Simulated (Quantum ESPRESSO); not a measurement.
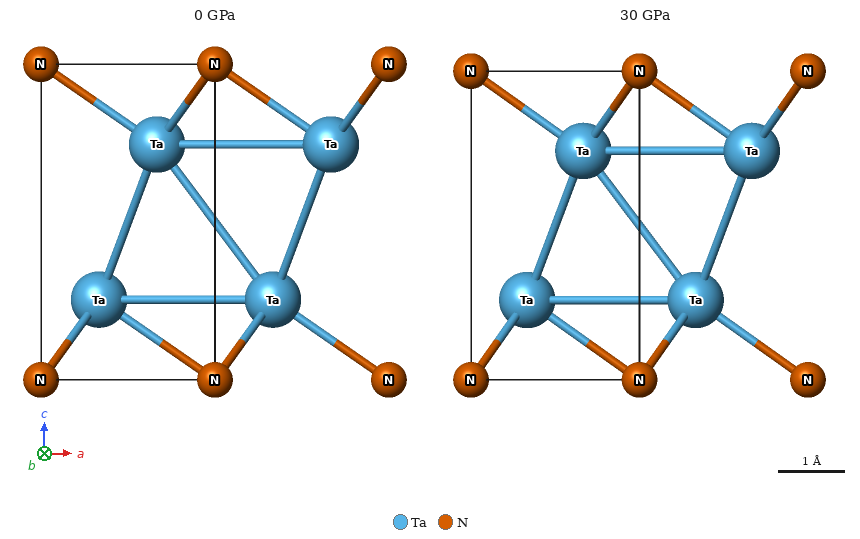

Solid Ta$_{2}$N (set up in P-3m1), relaxed (cell and atoms) at several target pressures. The picture shows the first and the last member. A ball-and-stick model of the cell of the calculation, repeated 2 × 1 × 1 with one cell outlined, seen along the b axis.

Computed with Quantum ESPRESSO 7.5: PBEsol, GBRV 1.5 PBEsol. (plane-wave cutoff 870.8 eV; k-point mesh 10 × 10 × 6; occupations fermi-dirac; smearing width 0.05 eV; no spin polarisation)

```json
{"pressure (GPa)": "0", "volume (Å³/atom)": "13.193", "a (Å)": "3.075", "c (Å)": "4.833"}
{"pressure (GPa)": "2", "volume (Å³/atom)": "13.101", "a (Å)": "3.067", "c (Å)": "4.826"}
{"pressure (GPa)": "5", "volume (Å³/atom)": "12.972", "a (Å)": "3.055", "c (Å)": "4.815"}
{"pressure (GPa)": "10", "volume (Å³/atom)": "?", "a (Å)": "?", "c (Å)": "?"}
{"pressure (GPa)": "20", "volume (Å³/atom)": "12.416", "a (Å)": "3.006", "c (Å)": "4.760"}
{"pressure (GPa)": "30", "volume (Å³/atom)": "12.105", "a (Å)": "2.978", "c (Å)": "4.727"}
```

> One row is withheld. What does the calculation give there?

Murnaghan's form V = V₀(1 + B′P/B₀)^(−1/B′), with V₀ = 13.193 Å³ from the row at zero pressure, fits the other rows with B₀ = 286 GPa and B′ = 4.44 (largest miss 0.002 Å³). At 10 GPa it gives 13.193 × (1 + 4.44 × 10/286)^(−1/4.44) = 12.771 Å³ per atom. The calculation gives 12.772 Å³/atom (a = 3.037 Å, c = 4.796 Å). The estimate is 0.001 Å³/atom too low. From the first member to the last: Ta–Ta 2.965 → 2.858 Å, Ta–Ta 3.075 → 2.978 Å, N–Ta 2.159 → 2.110 Å.

The whole series:

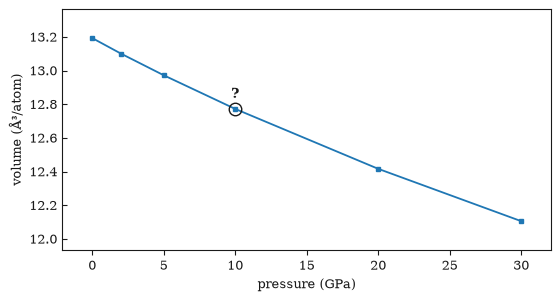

Whether another phase lies lower wasn't checked.

Timing: 6 timed runs behind this (PBEsol cell relaxation; inputs of 3 atoms) needed 5.1 to 6.2 min of wall time each (median 5.7 min), on 2 MPI ranks of Intel Xeon at 2.7 GHz. Launch command: `OMP_NUM_THREADS=1 mpirun -n 2 pw.x -nk 2 -in pw.in > pw.out`. The hosts were shared with other jobs, which can slow a run.
